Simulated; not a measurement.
**Ir: geometry relaxation (part 3 of 3)**

The same run, continued: Ir (4 atoms in the cell); DFT PBE, scalar-relativistic, plane waves, PAW, no spin polarisation; cutoff 420 eV, 1×1×14 k-mesh, Gaussian smearing of 0.05 eV. The structure derives from an entry of the Crystallography Open Database. It belongs to a series of runs on one base structure; here: wire along [0 0 1], 4 atoms a period.

Geometry of the input (Å; fractional positions):
```
10.9000  0.0000  0.0000
0.0000  11.2000  0.0000
0.0000  0.0000  3.8707
Ir 0.5888  0.5864  0.0000
Ir 0.5888  0.4136  0.5000
Ir 0.4112  0.5864  0.5000
Ir 0.4112  0.4136  0.0000
```

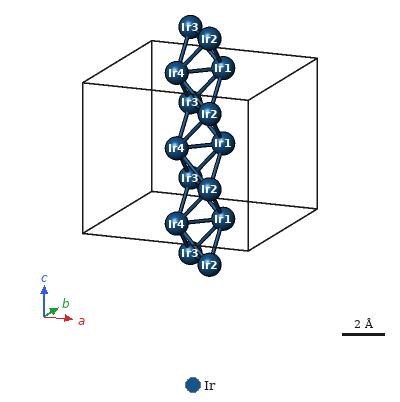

Fig. 1: The geometry at step 9 of the log (ball-and-stick view of the 2 repeat of the cell, with the vacuum cut short, seen slightly off an axis; bonded neighbours outside the cell are drawn too; atoms are numbered from 1 in the order of the input).

### Summary

- outcome: converged
- electrons treated: 68
- free energy: −47729.9503 eV
- Fermi energy: −0.834 eV
- gap on the k-point mesh: none (metallic)
- final volume: 462.55 Å³
- largest force (length of the vector) at the end: 0.002 eV/Å
- hardware: 4 threads of Arm Neoverse V2, 24 GiB of memory available, shared host
- wall time: 24 s (CPU time 91 s)
- peak memory: 0.84 GiB

### Notes

Warnings of the run: the exchange-correlation potential is rough where the density is thin. Spin–orbit coupling is left out, which matters for Ir.
